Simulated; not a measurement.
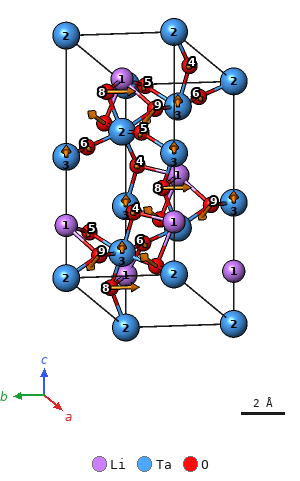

A relaxation of a crystal of LiTa2O6 (set up in R3). The starting structure is drawn; orange arrows show the displacements (the part carried along by the change of the cell is left out), 5 times their true length.

Style: ball-and-stick. Shown: the conventional cell (3 times the calculation's cell), from a free direction. Lengths and directions refer to the drawn axes.

Case: 1 of 2 Li taken out, relaxed.

The calculation used DFT r2SCAN, scalar-relativistic, plane waves, PAW. Settings: plane-wave cutoff 500 eV; k-point mesh 6 × 6 × 6; occupations gaussian; smearing width 0.1 eV; no spin polarisation; cell and atoms relaxed; force threshold 0.025 eV/Å; at most 70 steps.

Q: Which element moves most?

A: Oxygen: up to 0.28 Å, against 0.14 Å for tantalum.

Q: What did the optimiser do to the structure, and how much energy did it gain?

A: The largest moves relative to the cell, 0.28 Å, are those of O atoms. By element the largest moves are O 0.28 Å, Ta 0.14 Å, Li 0.01 Å. Cell: a = b 5.137 → 5.223 Å (+1.7 %), c 13.799 → 13.881 Å (+0.6 %). Volume +4.0 %. Some distances before and after: O–Ta 2.071 → 2.007 Å, O–Ta 1.912 → 1.940 Å, Li–O 2.036 → 2.056 Å, Li–O 2.277 → 2.262 Å. Bond angles that change, for instance: Ta–O–Ta 140.8° → 157.6°, O–Ta–O 89.0° → 96.8°, O–Ta–O 82.3° → 89.7°. The space group stays R3 (No. 146). Over 7 accepted moves (10 points after the start) the energy falls by 34.7 meV per atom. The largest force component goes from 0.69 to 0.0052 eV/Å. The pressure goes from −1.75 to 0.00 GPa. The line search rejected the trial steps at points 3, 6 of the run, counted from 0. The SCF was repeated once at an unchanged geometry on a basis and grid sized afresh for the cell, which shifted the energy by 0.2 meV per atom at most. Cost: 4.4 min on 2 threads of Arm Neoverse V1 (shared host), peak memory 0.81 GiB.

Limits of the set-up: an odd number of electrons was run without spin polarisation, which fails if the electron would localise.
